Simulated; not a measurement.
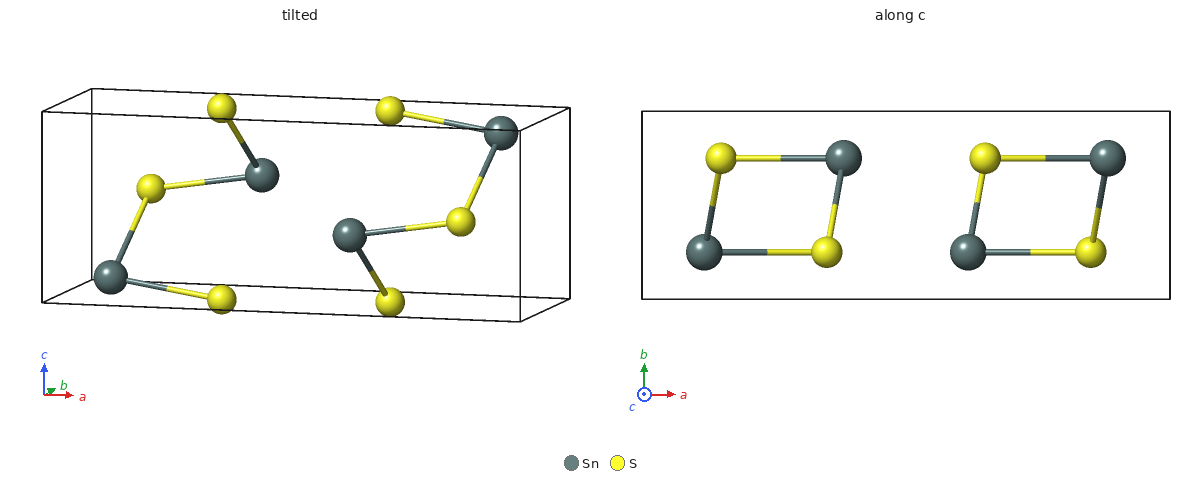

We look at a ball-and-stick model of the crystal slightly off an axis and along the c axis. The parallelepiped is the conventional unit cell. Cell: a = 11.04 Å, b = 3.93 Å, c = 4.28 Å, α = 90.00°, β = 90.00°, γ = 90.00°.

Origin: a structure as deposited in the Crystallography Open Database, scaled to 96.3 % of the listed volume; unrelaxed. An electronic-structure calculation with the program was run on it.

Notes on the structure:

Answer. The stoichiometry is SnS. The atoms follow space group Pnma (No. 62); the Bravais lattice is primitive orthorhombic. The cell comprises 4 formula units: 4 Sn, 4 S. Counting contacts within bonding distance, the coordination numbers are Sn 3 and S 3.

The numbers come from DFT, PAW plane waves, r2SCAN, using a basis cut at 500 eV, k-points about 0.24 Å⁻¹ apart, cold smearing of 0.12 eV, no spin polarisation.

How large a gap does the method give, if there is one?

Answer. A semiconductor at this level, with a gap of 0.88 eV on the k-mesh.

Predict the Bader charges.

Answer. Sn +1.03 e; S -1.03 e.

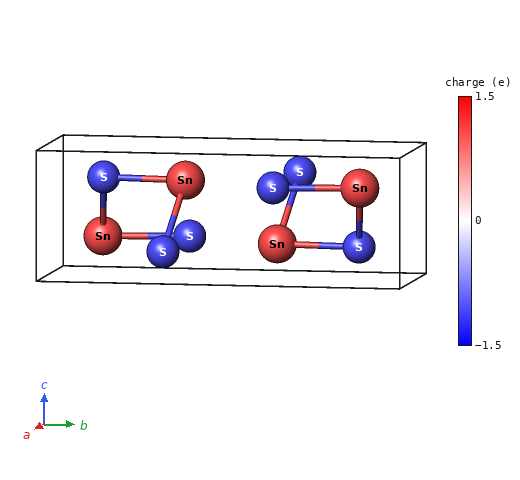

The atoms coloured by those charges. The run's cell of 8 atoms is drawn, so axes and origin can differ from the first picture.

Does this geometry sit at a stationary point of the energy?

Answer. No. The largest force is 0.15 eV/Å, on S. The pressure is 3.5 GPa, so the cell would expand.

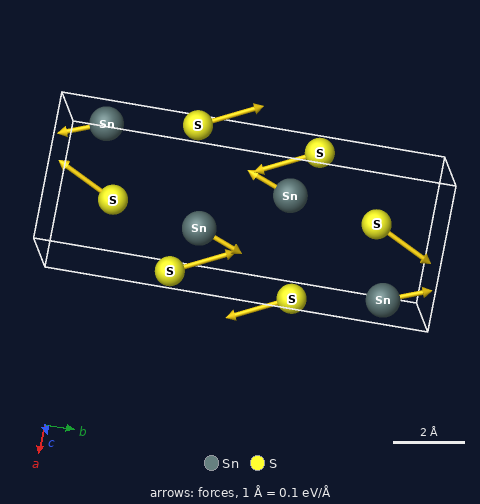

The forces as arrows. The run's cell of 8 atoms is drawn, so axes and origin can differ from the first picture.

Cost: the run behind this (8 atoms in its input) took 2 min on one thread (processor not recorded). The program was a development build.
